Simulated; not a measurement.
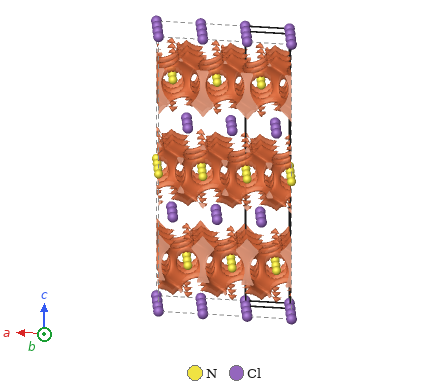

The orange surface encloses the points that the centre of a probe sphere of radius 0.60 Å can occupy in Ca₂NCl in space group R-3m, computed on a grid of about 0.15 Å (3×3×1 cells shown, view from a free direction; pale faces close the region where the box cuts it).

Atoms are hard spheres with Shannon crystal radii (six-coordinate where tabulated): N 1.32 Å, Cl 1.67 Å. The Ca atoms were taken out first, so the holes are those of the remaining framework.

Source of the atomic positions: coordinates from a relaxation with DFT PBE, scalar-relativistic, plane waves, PAW.

```cif
data_structure
_symmetry_space_group_name_H-M 'R-3m:H'
_symmetry_Int_Tables_number 166
_cell_length_a 3.6662
_cell_length_b 3.6662
_cell_length_c 19.9269
_cell_angle_alpha 90.000
_cell_angle_beta 90.000
_cell_angle_gamma 120.000
_cell_volume 231.95
loop_
_atom_site_label
_atom_site_type_symbol
_atom_site_symmetry_multiplicity
_atom_site_Wyckoff_symbol
_atom_site_fract_x
_atom_site_fract_y
_atom_site_fract_z
_atom_site_occupancy
Ca1 Ca 6 c 0.66667 0.33333 0.10496 1
N1 N 3 b 0.33333 0.66667 0.16667 1
Cl1 Cl 3 a 0.00000 0.00000 0.00000 1
```

Q: Is the space open to the probe made of pockets or channels?

A: Where they connect, they form a two-dimensional network in layers parallel to (001).

Q: What share of the cell can the probe's centre reach?

A: About 9.8 % of the volume (23 Å³ of 231.9 Å³).

Q: Give the largest included and the largest free sphere.

A: The largest sphere that fits anywhere has a diameter of 2.41 Å; the largest that can travel through the crystal, about 1.6 Å.

Q: How does the connectivity change as the probe shrinks?

A: Below a radius of about 0.78 Å the space forms a two-dimensional network in layers parallel to (001). Below a radius of about 0.45 Å the space forms a three-dimensional network. These are grid estimates, good to about 0.05 Å.

Cost: the PBE cell relaxation behind this (4 atoms in its input) took 7.7 s of wall time on 4 threads of Arm Neoverse V2. Launch command: `dft run input.yaml --threads 4 --pin off --max-ram 9216MiB --backend cpu --events-out ev --progress --plain --runs-dir out`. The host was shared, so the time is rough. The program was a development build.
